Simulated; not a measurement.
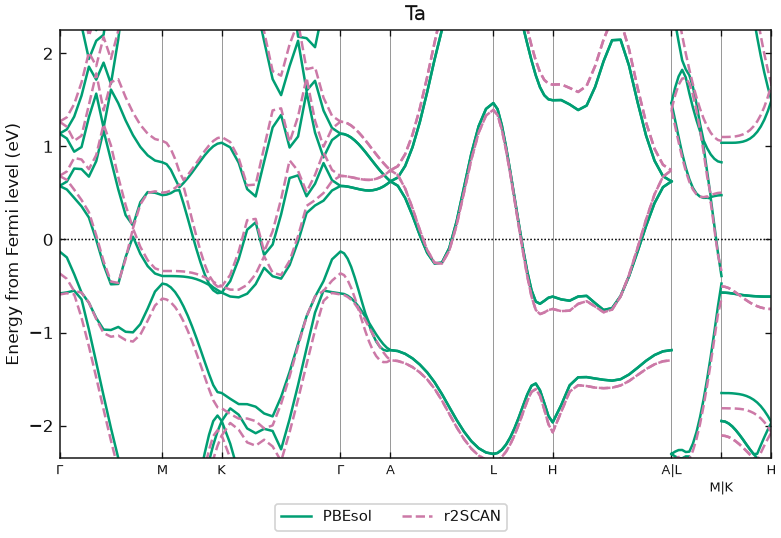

Band structures of hcp Ta, space group P6_3/mmc (No. 194), 2 atoms in the cell (a = 2.900 Å, c = 5.166 Å (hexagonal axes)), by two methods on the same cell. Each is counted from its own Fermi level.

**What changes from one method to the other?**

Both give a metal. Levels within 1 eV of the Fermi level in either run differ by 0.09 eV on average and by 0.24 eV at most (between Γ and M). Filled levels 1 to 5 eV under it lie 0.12 eV higher on average in PBEsol than in r2SCAN.

Settings. PBEsol: built-in PAW, no spin polarisation, no spin-orbit coupling, 11×11×5 k mesh, 420 eV cutoff, Fermi-Dirac smearing of 0.05 eV. r2SCAN: built-in PAW, no spin polarisation, no spin-orbit coupling, 6×6×3 k mesh, 500 eV cutoff, Fermi-Dirac smearing of 0.05 eV.

The cell is at −4 GPa in r2SCAN and −7 GPa in PBEsol. Spin-orbit coupling is left out, which matters for Ta. The PAW data sets were made with another functional. This isn't the form of Ta at room conditions, which is bcc. r2SCAN: the k mesh is coarse, so the values aren't converged.

Wall-clock times with 2 atoms in the input: r2SCAN band structure, 2.5 s on 2 threads of Arm Neoverse V1; PBEsol band structure, 4.6 s on 2 threads of Arm Neoverse V2. Each time covers all that its run computed. The hosts were shared with other jobs. The program was a development build.
